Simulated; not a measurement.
**Geometry relaxation, with input and output: Ba3Cd2Sb4 (part 1 of 3)**

System: Ba3Cd2Sb4 (C2/m, 9 atoms in the cell).
Method: DFT, PBE, plane waves, PAW, no spin polarisation.

The structure derives from an entry of the Crystallography Open Database. Figures and captions count atoms from 1; the log counts them from 0 in places.

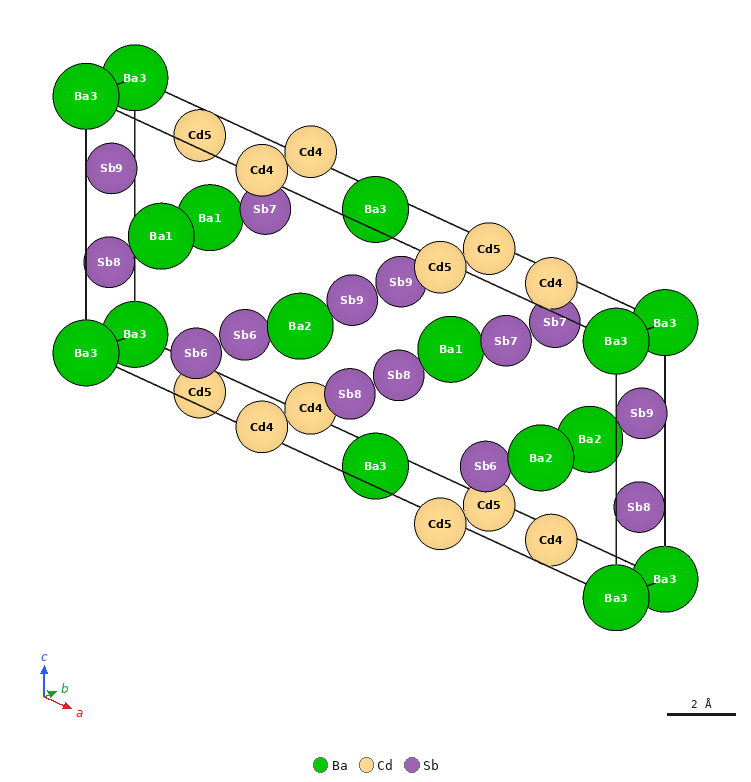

*The starting structure (spheres-only view of the cell 2 times as large as that of the calculation, set on its symmetry axes, seen slightly off an axis; atoms are numbered from 1 in the order of the input). An atom can appear more than once, as a periodic image.*

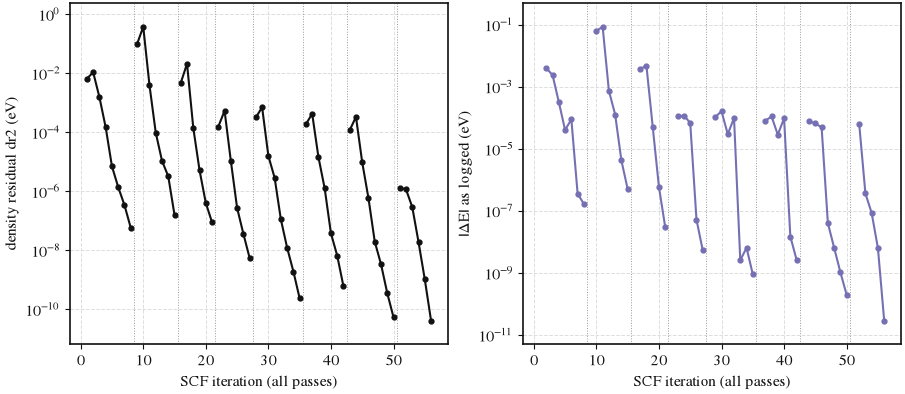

*Convergence of the self-consistent field: density residual dr2 and size of the energy change against the SCF iteration. The dotted lines part the SCF passes of the relaxation: geometry steps, rejected trials and re-solves on a re-selected basis.*

The 8 passes take 6 to 8 iterations each, 56 in all.

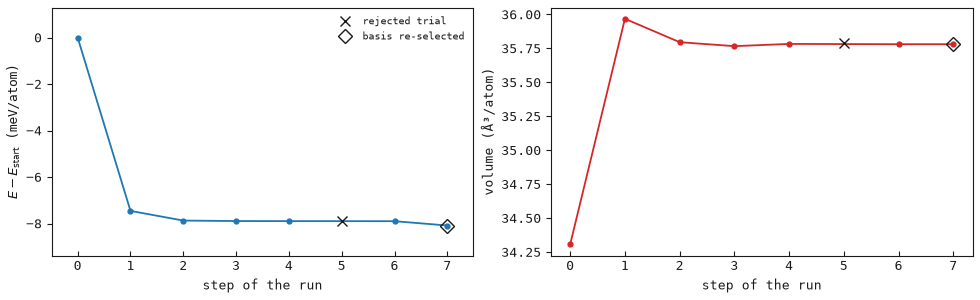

*Progress of the relaxation, step by step (the first geometry is step 0 here and step 1 in the log).*

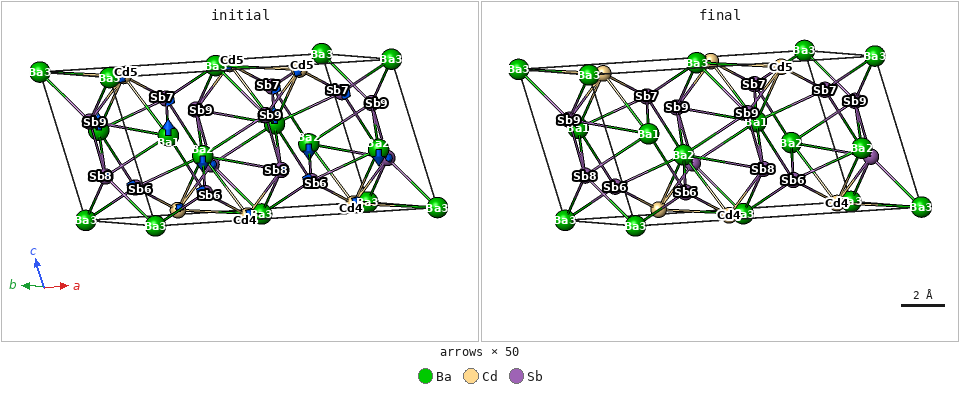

*Before (left) and after (right) the relaxation, at one scale (ball-and-stick view of the cell 2 times as large as that of the calculation, set on its symmetry axes, seen at an oblique angle). The blue arrows give the displacements (without the part carried along by the change of the cell), magnified 50 times.*

The largest moves relative to the cell, 0.017 Å, are those of Ba1 and Ba2. By element the largest moves are Ba 0.017 Å, Sb 0.012 Å, Cd 0.009 Å. The drawn cell changes as follows: a 17.835 → 18.089 Å (+1.4 %), b 4.867 → 4.917 Å (+1.0 %), c 7.684 → 7.814 Å (+1.7 %), β 112.2° → 112.1°; the volume changes by +4.3 %. Among the contacts that change: Ba1–Sb6 4.352 → 4.418 Å, Ba1–Cd4 3.764 → 3.824 Å, Cd4–Sb6 2.953 → 3.011 Å, Ba1–Sb8 3.591 → 3.646 Å. The space group stays C2/m (No. 12). The energy falls by 7.9 meV per atom in 6 geometry steps. Largest force component: 0.16 eV/Å at the start, 0.00071 eV/Å at the end. The pressure goes from 1.69 to 0.00 GPa. The line search rejected the trial step at point 5 (counted from 0) and went back. A last SCF at the same geometry on a re-selected plane-wave basis shifts the energy by −0.2 meV per atom. (Atoms are counted from 1 in the order of the input.)

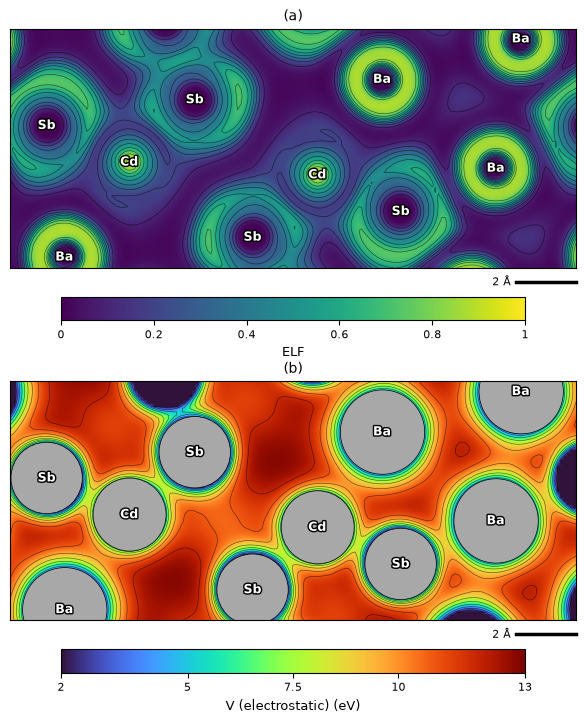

*(a) electron localisation function; (b) electrostatic potential energy of an electron on the (010) plane of the conventional cell. Grey discs, where drawn, cover atomic cores.*

The section cuts through Ba, Cd and Sb sites. Ba–Sb (3.48 Å): the ELF peaks at about 0.60 in the valence shell of Sb, 1.3 Å from its nucleus, and drops to about 0.15 between the two atoms (a largely ionic contact). Cd–Sb (3.01 Å): the ELF is about 0.45 at the midpoint. The strong features right at Ba and Cd lie inside the PAW spheres (semicore, d or f shells) and say nothing about bonding. Outside the cores the potential energy rises away from the atoms and is highest about 2.7 Å from the nearest atoms; outside the discs it spans about 11 eV, and its zero is arbitrary. In a PAW calculation such maps are meaningful between the atoms, not at the nuclei.

The input and output of the run follow.

Input file:
```yaml
crystal:
  lattice:
    - [8.91755, -2.43375, 0.0]
    - [8.91755, 2.43375, 0.0]
    - [-2.9049534724, 0.0, 7.1134022108]
  atoms:
    - { symbol: Ba, position: [0.14194, 0.14194, 0.59031] }
    - { symbol: Ba, position: [0.85806, 0.85806, 0.40969] }
    - { symbol: Ba, position: [0.0, 0.0, 0.0] }
    - { symbol: Cd, position: [0.33167, 0.33167, 0.02826] }
    - { symbol: Cd, position: [0.66833, 0.66833, 0.97174] }
    - { symbol: Sb, position: [0.20771, 0.20771, 0.19654] }
    - { symbol: Sb, position: [0.79229, 0.79229, 0.80346] }
    - { symbol: Sb, position: [0.49775, 0.49775, 0.31514] }
    - { symbol: Sb, position: [0.50225, 0.50225, 0.68486] }
kpoints:
  mp_grid: { grid: [6, 6, 4] }
hamiltonian:
  xc: pbe
scf:
  occupations: { method: fermi_dirac, width: 0.02 }
relax:
  f_tol: 0.005
  cell: {}
output:
  write_density: true
  write_potential: true
  elf: true
  volumetric_format: npy
```

Run as:
```bash
dft run input.yaml --threads 2 --pin off --max-ram 29491MiB --backend cpu --events-out ev --progress --plain --runs-dir out
```

Log:
```
Engine: dft, x86_64-unknown-linux-gnu
Pseudopotentials: kind: paw
Pseudopotential: Ba, paw, valence charge 10, recommended cutoff 420 eV (normal), Ba.paw
Pseudopotential: Cd, paw, valence charge 20, recommended cutoff 420 eV (normal), Cd.paw
Pseudopotential: Sb, paw, valence charge 15, recommended cutoff 420 eV (normal), Sb.paw
Functional definition: PBE
  parameter kappa = 0.804
  parameter beta = 0.06672455060314922
  exchange = pbe_x(kappa = kappa, mu = beta*pi^2/3)
  correlation = pbe_c(beta = beta)
Crystal: 9 atoms, lattice volume = 308.766 Å³
Basis set: ecut = 420 eV, 6025 PW (Γ), exchange–correlation on 128×128×108 points (8 copies of the dense FFT grid, shifted against one another)
Bands: 78, of which v1, the nominal top of the filled ones, is band 65 counted from 1 (64 counted from 0)
Symmetry: 4 space group operations
Space group: C2/m (ITA 12), of the structure as read, at distance tolerance 6.8e-5 Å
k-points: 47 of 144
Non-local potential: Ba, projectors of the file, l = 0: 3, l = 1: 2, l = 2: 2, l = 3: 2
Non-local potential: Cd, projectors of the file, l = 0: 3, l = 1: 2, l = 2: 2, l = 3: 1
Non-local potential: Sb, projectors of the file, l = 0: 2, l = 1: 2, l = 2: 2, l = 3: 2
PAW form: soft (Blöchl's): semilocal exchange-correlation on the pseudo side does not see the compensation charge
PAW one-centre angular grid: Ba, 194 points (default); XC on 64 Gauss nodes
PAW one-centre angular grid: Cd, 590 points (default); XC on 64 Gauss nodes
PAW one-centre angular grid: Sb, 590 points (default); XC on 64 Gauss nodes
Initial density: superposition of atomic densities (neutral atoms: chi_scale 0, normalization atom), corrected by the library's trained network
Initial wavefunctions: pseudopotential atomic-orbital guess
Functional: x = pbe(κ = 0.804, μ = 0.2195149727645171), c = pbe(β = 0.06672455060314922)
SCF iter   1: F=—  HF=-60302.595503 eV  |F-HF|=—  |Δ(HF+E_count)|=         —  Δρ=1.17e-3  dr2=6.50e-3  ethr=1.77e-3  ⟨swp⟩=8.8  Hψ=17225  notcnv=0  defer=32
preconditioner: auto → LDOS  [metal: Δε(μ)=0.040 eV  Ē_g=10.338 eV  σ=0.020 eV  W_gap=0.38  n_scr=72 (ndim 8)  ℏωp=17.4 eV  f_vac=0.018  D(μ)=1.35/eV (n_scr^D=4)  β→1.0]
SCF iter   2: F=—  HF=-60302.599429 eV  |F-HF|=—  |Δ(HF+E_count)|=   3.93e-3  Δρ=9.52e-4  dr2=1.07e-2  ethr=5.00e-6  ⟨swp⟩=3.0  Hψ=10753  notcnv=0  defer=304
SCF iter   3: F=—  HF=-60302.597083 eV  |F-HF|=—  |Δ(HF+E_count)|=   2.35e-3  Δρ=3.51e-4  dr2=1.52e-3  ethr=5.00e-6  ⟨swp⟩=2.9  Hψ=6033  notcnv=0  defer=304
SCF iter   4: F=—  HF=-60302.596767 eV  |F-HF|=—  |Δ(HF+E_count)|=   3.16e-4  Δρ=1.12e-4  dr2=1.45e-4  ethr=1.17e-6  ⟨swp⟩=2.0  Hψ=6266  notcnv=0  defer=304
SCF iter   5: F=—  HF=-60302.596727 eV  |F-HF|=—  |Δ(HF+E_count)|=   4.00e-5  Δρ=3.00e-5  dr2=6.95e-6  ethr=1.12e-7  ⟨swp⟩=2.0  Hψ=5859  notcnv=0  defer=304
SCF iter   6: F=—  HF=-60302.596815 eV  |F-HF|=—  |Δ(HF+E_count)|=   8.82e-5  Δρ=1.43e-5  dr2=1.37e-6  ethr=5.35e-9  ⟨swp⟩=2.1  Hψ=6490  notcnv=0  defer=304
SCF iter   7: F=—  HF=-60302.596816 eV  |F-HF|=—  |Δ(HF+E_count)|=   3.59e-7  Δρ=7.09e-6  dr2=3.38e-7  ethr=1.05e-9  ⟨swp⟩=2.0  Hψ=4921  notcnv=0  defer=304
SCF iter   8: F=-60302.596816 eV  HF=-60302.596816 eV  |F-HF|=7.40e-9  |Δ(HF+E_count)|=   1.64e-7  Δρ=3.08e-6  dr2=5.78e-8  ethr=7.69e-11  ⟨swp⟩=9.1  Hψ=28290  notcnv=0
SCF 1 converged in 8 iterations: F = -60302.596816 eV  dr2 = 5.78e-8
  greatest PAW one-centre occupation: 1.000 electrons in one spin orbital (limit 2), on the Cd atom at site 4 (counted from 0), in its partial waves of l = 0
relax step   1: F+E_penalty+E_count = -60302.59681585 eV  Δ(F+E_penalty+E_count) = +0.000e0 eV  max|allowed force component| = 1.577e-1 eV/Å  Δτ_max = 0.0000 Å  P = +1.694 GPa  Ω = 308.766 Å³  (8 SCF iters, dr2 threshold 1.00e-7 eV, accepted)
Crystal: 9 atoms, lattice volume = 323.716 Å³
Basis set: ecut = 420 eV, 6331 PW (Γ), exchange–correlation on 128×128×108 points (8 copies of the dense FFT grid, shifted against one another)
Initial density: handed on by an earlier stage of this run
Initial wavefunctions: those handed on with the density
iter 1 solved again at ethr=7.19e-5 eV; its pass at ethr=3.10e-3 eV (dr2=9.35e-2 eV) is discarded
SCF iter   1: F=—  HF=-60302.686856 eV  |F-HF|=—  |Δ(HF+E_count)|=         —  Δρ=2.34e-3  dr2=9.46e-2  ethr=7.19e-5  ⟨swp⟩=5.0  Hψ=21277  notcnv=0  defer=3
preconditioner: auto → LDOS  [metal: Δε(μ)=0.041 eV  Ē_g=10.283 eV  σ=0.020 eV  W_gap=0.42  n_scr=72 (ndim 8)  ℏωp=17.0 eV  f_vac=0.024  D(μ)=1.38/eV (n_scr^D=4)  β→1.0]
SCF iter   2: F=—  HF=-60302.749333 eV  |F-HF|=—  |Δ(HF+E_count)|=   6.25e-2  Δρ=4.57e-3  dr2=3.72e-1  ethr=7.19e-5  ⟨swp⟩=6.9  Hψ=9402  notcnv=0  defer=6  recentre
SCF iter   3: F=—  HF=-60302.664528 eV  |F-HF|=—  |Δ(HF+E_count)|=   8.48e-2  Δρ=5.80e-4  dr2=3.85e-3  ethr=7.19e-5  ⟨swp⟩=4.1  Hψ=7581  notcnv=0  defer=305
SCF iter   4: F=—  HF=-60302.663791 eV  |F-HF|=—  |Δ(HF+E_count)|=   7.37e-4  Δρ=1.48e-4  dr2=9.59e-5  ethr=2.97e-6  ⟨swp⟩=2.0  Hψ=6657  notcnv=0  defer=305
SCF iter   5: F=—  HF=-60302.663918 eV  |F-HF|=—  |Δ(HF+E_count)|=   1.26e-4  Δρ=4.40e-5  dr2=1.07e-5  ethr=7.38e-8  ⟨swp⟩=2.0  Hψ=6342  notcnv=0  defer=305
SCF iter   6: F=—  HF=-60302.663922 eV  |F-HF|=—  |Δ(HF+E_count)|=   4.17e-6  Δρ=2.06e-5  dr2=3.18e-6  ethr=8.26e-9  ⟨swp⟩=2.1  Hψ=6300  notcnv=0  defer=305
SCF iter   7: F=-60302.663923 eV  HF=-60302.663922 eV  |F-HF|=2.00e-7  |Δ(HF+E_count)|=   5.00e-7  Δρ=6.74e-6  dr2=1.56e-7  ethr=6.92e-10  ⟨swp⟩=9.1  Hψ=31997  notcnv=0
SCF 2 converged in 7 iterations: F = -60302.663923 eV  dr2 = 1.56e-7
relax step   2: F+E_penalty+E_count = -60302.66392257 eV  Δ(F+E_penalty+E_count) = -6.711e-2 eV  max|allowed force component| = 7.214e-2 eV/Å  Δτ_max = 0.0370 Å  P = -0.236 GPa  Ω = 323.716 Å³  energy of the carried Pulay correction = -2.043e-3 eV  (7 SCF iters, dr2 threshold 9.00e-7 eV, accepted)
Crystal: 9 atoms, lattice volume = 322.164 Å³
Basis set: ecut = 420 eV, 6305 PW (Γ), exchange–correlation on 128×128×108 points (8 copies of the dense FFT grid, shifted against one another)
iter 1 solved again at ethr=2.80e-6 eV; its pass at ethr=3.10e-3 eV (dr2=3.64e-3 eV) is discarded
SCF iter   1: F=—  HF=-60302.668640 eV  |F-HF|=—  |Δ(HF+E_count)|=         —  Δρ=5.77e-4  dr2=4.68e-3  ethr=2.80e-6  ⟨swp⟩=4.4  Hψ=16551  notcnv=0  defer=2
preconditioner: auto → LDOS  [metal: Δε(μ)=0.034 eV  Ē_g=10.228 eV  σ=0.020 eV  W_gap=0.35  n_scr=72 (ndim 8)  ℏωp=17.1 eV  f_vac=0.021  D(μ)=1.45/eV (n_scr^D=4)  β→1.0]
SCF iter   2: F=—  HF=-60302.672352 eV  |F-HF|=—  |Δ(HF+E_count)|=   3.71e-3  Δρ=1.05e-3  dr2=2.09e-2  ethr=2.80e-6  ⟨swp⟩=4.6  Hψ=8246  notcnv=0  recentre
SCF iter   3: F=—  HF=-60302.667618 eV  |F-HF|=—  |Δ(HF+E_count)|=   4.73e-3  Δρ=1.39e-4  dr2=1.39e-4  ethr=2.80e-6  ⟨swp⟩=3.6  Hψ=7923  notcnv=0  defer=9
SCF iter   4: F=—  HF=-60302.667670 eV  |F-HF|=—  |Δ(HF+E_count)|=   5.18e-5  Δρ=3.50e-5  dr2=5.11e-6  ethr=1.07e-7  ⟨swp⟩=2.0  Hψ=6724  notcnv=0  defer=9
SCF iter   5: F=—  HF=-60302.667670 eV  |F-HF|=—  |Δ(HF+E_count)|=   5.85e-7  Δρ=9.16e-6  dr2=4.00e-7  ethr=3.93e-9  ⟨swp⟩=2.0  Hψ=6711  notcnv=0  defer=9
SCF iter   6: F=-60302.667670 eV  HF=-60302.667670 eV  |F-HF|=1.13e-8  |Δ(HF+E_count)|=   2.99e-8  Δρ=3.37e-6  dr2=8.77e-8  ethr=2.50e-10  ⟨swp⟩=10.0  Hψ=30449  notcnv=0
SCF 3 converged in 6 iterations: F = -60302.667670 eV  dr2 = 8.77e-8
relax step   3: F+E_penalty+E_count = -60302.66766964 eV  Δ(F+E_penalty+E_count) = -3.747e-3 eV  max|allowed force component| = 1.146e-2 eV/Å  Δτ_max = 0.0145 Å  P = -0.017 GPa  Ω = 322.164 Å³  energy of the carried Pulay correction = -1.835e-3 eV  (6 SCF iters, dr2 threshold 3.25e-7 eV, accepted)
Crystal: 9 atoms, lattice volume = 321.900 Å³
Basis set: ecut = 420 eV, 6297 PW (Γ), exchange–correlation on 128×128×108 points (8 copies of the dense FFT grid, shifted against one another)
iter 1 solved again at ethr=1.15e-7 eV; its pass at ethr=3.10e-3 eV (dr2=1.50e-4 eV) is discarded
```

Time and hardware: the PBE relaxation behind this (9 atoms in its input) took 3.5 min (wall time) on 2 threads of AMD EPYC 7R13 (Zen 3), with a peak memory of 1.3 GiB. The host was shared, so the time is rough. The program was a development build.
